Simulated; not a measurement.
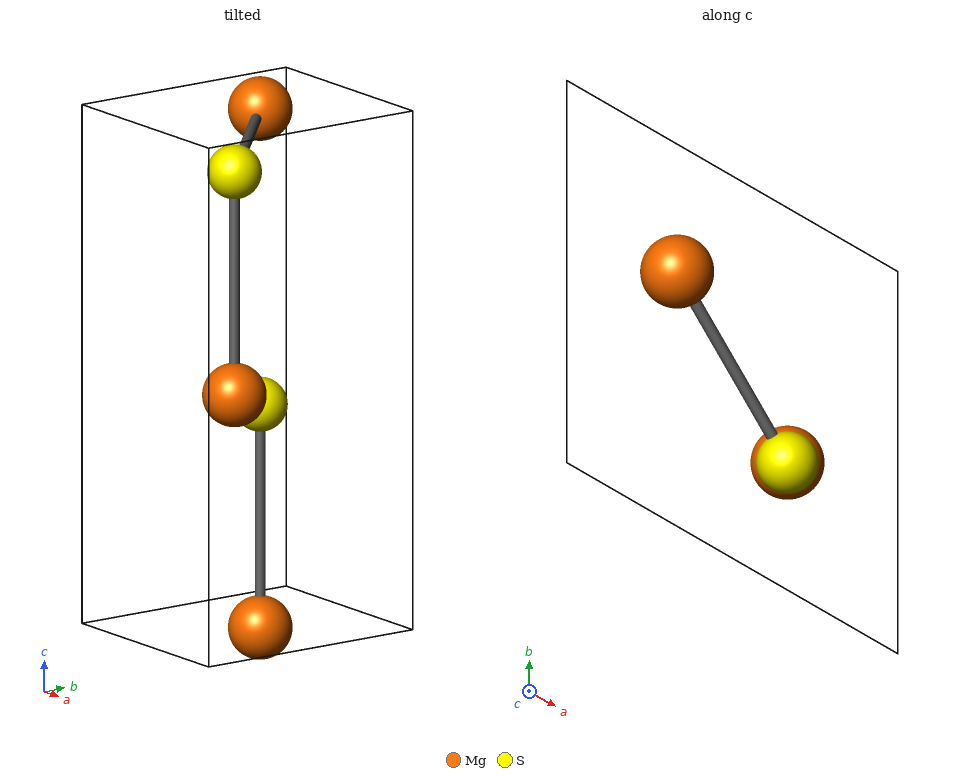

Drawn in the ball-and-stick manner and seen slightly off an axis and along the c axis. One conventional unit cell is framed, with atoms on its boundary repeated.

> Read off the composition.

MgS. The cell holds 2 Mg, 2 S, counting shared atoms by their share.

> State the lattice type.

Primitive hexagonal.

> Determine the space group.

P6_3mc (No. 186), with Mg on 2b and S on 2b.

> Which prototype does it follow?

Wurtzite.

> Describe the connectivity.

The bonds build a three-dimensional framework.

The initial geometry was a structure listed in the Materials Project. The cell was then strained or its atoms displaced on purpose. The program was used for an electronic-structure calculation on it.

At this level of theory the cell isn't at rest (compressed, at 5 GPa and force components up to 0.7 eV/Å), so its distances can differ from those at equilibrium, the more so the softer the solid.

Timing: the PBE single point behind this (4 atoms in its input) took 6.2 s of wall time on one thread (processor not recorded). The command was `dft run input.yaml --threads 1 --pin off --max-ram 1331MiB --backend cpu --events-out ev --progress --plain --runs-dir out`. The program was a development build.
